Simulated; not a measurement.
Take the following structure.

```
Ta H
1.0
     3.44099    0.00000    0.00000
     0.00000    4.74294    0.00000
     0.00000    0.00000    4.75857
Ta H
4 2
Direct
  0.25000 0.25000 0.26457
  0.25000 0.75000 0.73543
  0.75000 0.75000 0.26457
  0.75000 0.25000 0.73543
  0.00000 0.00000 0.00000
  0.50000 0.50000 0.00000
```

Question: Before looking at a picture, describe the arrangement of atoms.

Answer: The structure is one of Ta2H. Space group C222 (No. 21), lattice base-centred orthorhombic. It has 6 atoms to the cell (4 Ta, 2 H). Neighbours within bonding distance: Ta 10 and H 4. Some metal-metal contacts may not be counted.

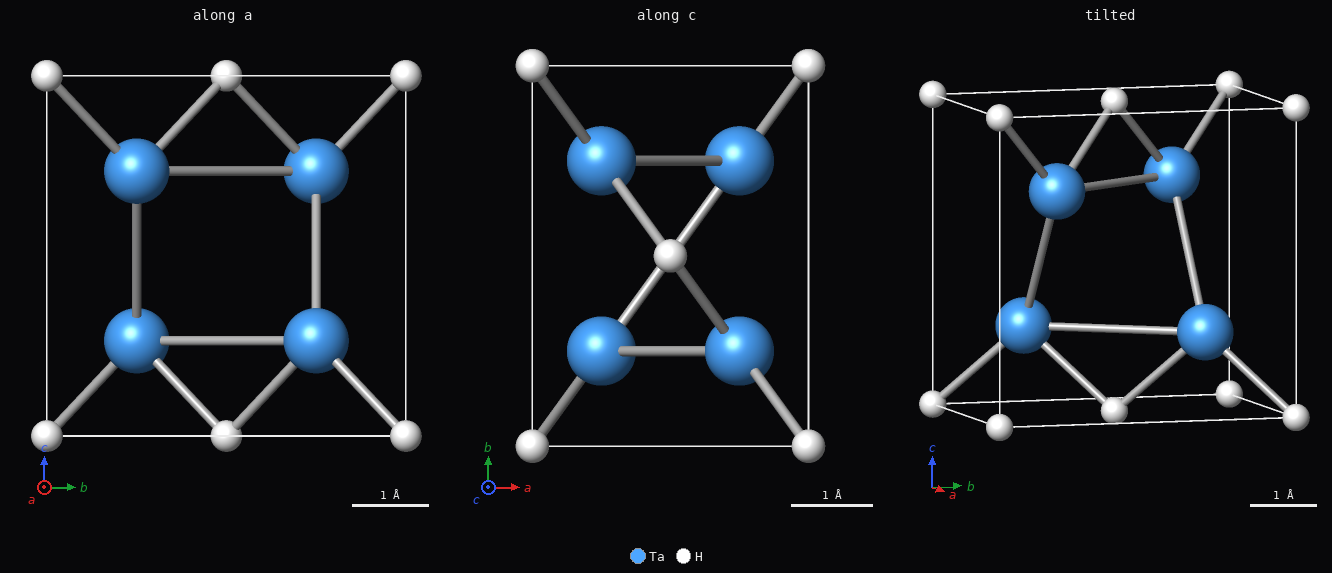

Shown here is a ball-and-stick view of the crystal, taken along the a axis, along the c axis and slightly off an axis. One conventional unit cell is framed, with atoms on its boundary repeated. Colours: tantalum blue, hydrogen white.

Provenance: a structure listed in the Materials Project. Earlier steps of the study may have refined or changed the cell and positions. It was set up as input for a calculation with the program.

The run behind this (3 atoms in its input) lasted 1.8 s of wall time on one thread (processor not recorded). The program was a development build.
